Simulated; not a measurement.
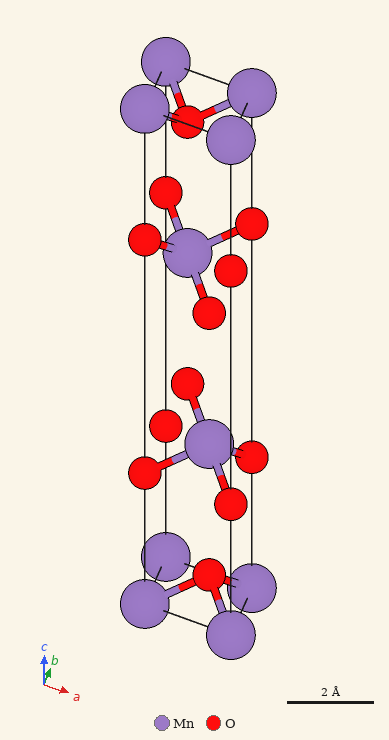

An orthographic ball-and-stick view of the structure, from a general direction. The parallelepiped is the conventional unit cell.

Pairs joined by sticks: Mn–O up to 2.23 Å (cut-off distances).

> Read off the composition.

MnO₂. The cell holds 3 Mn, 6 O, counting shared atoms by their share.

> What lattice type does the structure have?

Rhombohedral (trigonal R) lattice; the crystal system is trigonal.

> Which textbook structure type do you recognise?

Cadmium chloride (CdCl₂) type.

> Describe the connectivity.

The contacts within bonding distance build MnO2 layers parallel to (001).

The structure comes from a structure listed in the Materials Project. Earlier steps of the study may have refined or changed the cell and positions. A calculation with the program used it as input.

At this level of theory the cell isn't at rest (compressed, at 66 GPa and forces up to 4.2 eV/Å), so its distances can differ from those at equilibrium, the more so the softer the solid.

The PBE+U single point behind this (3 atoms in its input) needed 16 s on one thread of Arm Neoverse V1, with a peak memory of 0.39 GiB. The command was `dft run input.yaml --threads 1 --pin off --max-ram 2560MiB --backend cpu --events-out ev --progress --plain --runs-dir out`. The host was shared with other jobs. The program was a development build.
